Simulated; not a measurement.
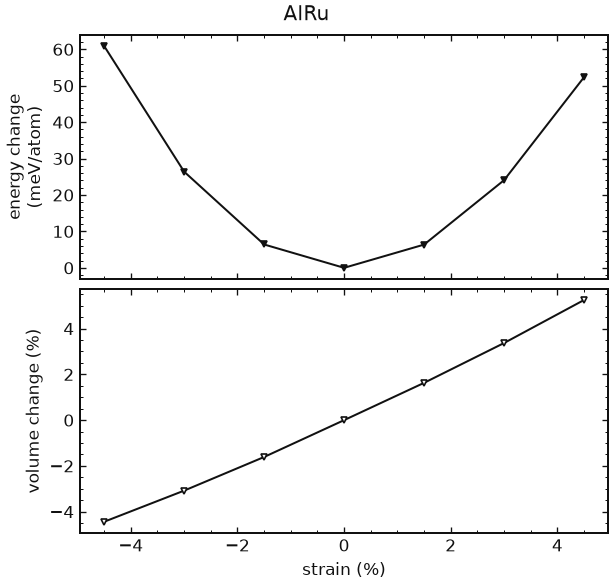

The figure shows the energy change and volume change against strain for AlRu, space group Pm-3m (No. 221).

Cell as given: a = 3.004 Å, b = 3.004 Å, c = 3.004 Å, α = 90.00°, β = 90.00°, γ = 90.00°; 2 atoms.

Calculation: energy, stress and cell of a relaxed crystal along a series of strains, atoms and what the cell freedom names relaxed within the symmetry; plane waves with PAW datasets, Γ-centred k mesh; energies extrapolated to zero smearing. Level: PBE, no spin polarisation.

- wave cutoff: 420 eV
- k mesh: 18×18×18
- occupations: Gaussian
- smearing width: 0.1 eV
- strain kind: biaxial in the ab plane
- cell freedom: length and tilt of c free

The numbers behind the figure:

| strain (%) | energy change (meV/atom) | volume change (%) |
| --- | --- | --- |
| −4.5 | 60.89 | −4.44 |
| −3.0 | 26.40 | −3.08 |
| −1.5 | 6.41 | −1.61 |
| 0.0 | 0.00 | 0.00 |
| 1.5 | 6.38 | 1.63 |
| 3.0 | 24.07 | 3.37 |
| 4.5 | 52.35 | 5.25 |

Keep in mind: given cell holds a small stress on this mesh.

Wall time of the runs with 2 atoms in the input: PBE single point, 3.9 s; PBE cell relaxation (6 runs), 33 to 62 s each. They ran on one thread of Arm Neoverse V2. This isn't a like-for-like benchmark. The hosts were shared, so the times are rough. The program was a development build.
